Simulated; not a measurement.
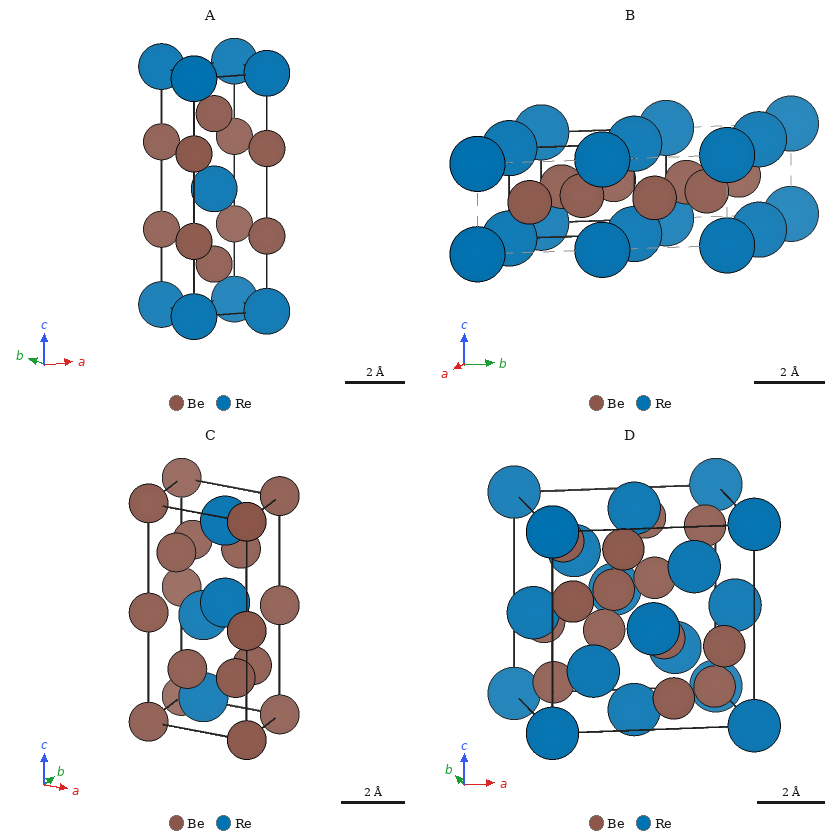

Four structures of Be2Re, each relaxed to rest (conventional cells in solid outline, small ones repeated, each panel with its own scale). Method: DFT PBE, scalar-relativistic, plane waves, PAW, without spin polarisation.

What are the structures shown?

Answer. A: 6 atoms a cell on a body-centred tetragonal lattice, I4/mmm; B: AlB₂ type, P6/mmm; C: 12 atoms a cell on a primitive hexagonal lattice, P6_3/mmc; D: cubic Laves phase (C15, MgCu₂ type), Fd-3m.

Rank them by energy, lowest first.

Answer. C, then D (+10 meV/atom), B (+296 meV/atom) and A (+477 meV/atom), energies at zero smearing.

Collect the results in a table.

Answer.
| panel | structure | E − E(lowest) (meV/atom) | volume (Å³/atom) | gap (eV) |
| --- | --- | --- | --- | --- |
| C | P6_3/mmc | 0 | 9.9 | metal |
| D | Fd-3m | 10 | 9.9 | metal |
| B | P6/mmm | 296 | 10.4 | metal |
| A | I4/mmm | 477 | 10.4 | metal |

Some of these may be structure types tried for this composition rather than known phases, and the most stable form need not be among them. Gaps are taken on the k-mesh, the band path or extra points of each run.

Timing: 4 timed runs behind this (PBE cell relaxation; inputs of 3 to 12 atoms) needed 12 s to 2.1 min of wall time each, on one thread of Arm Neoverse V1 or Arm Neoverse V2. Launch command of the longest: `dft run input.yaml --threads 1 --pin off --max-ram 2560MiB --backend cpu --events-out ev --progress --plain --runs-dir out`. The hosts were shared, and the program was a development build.
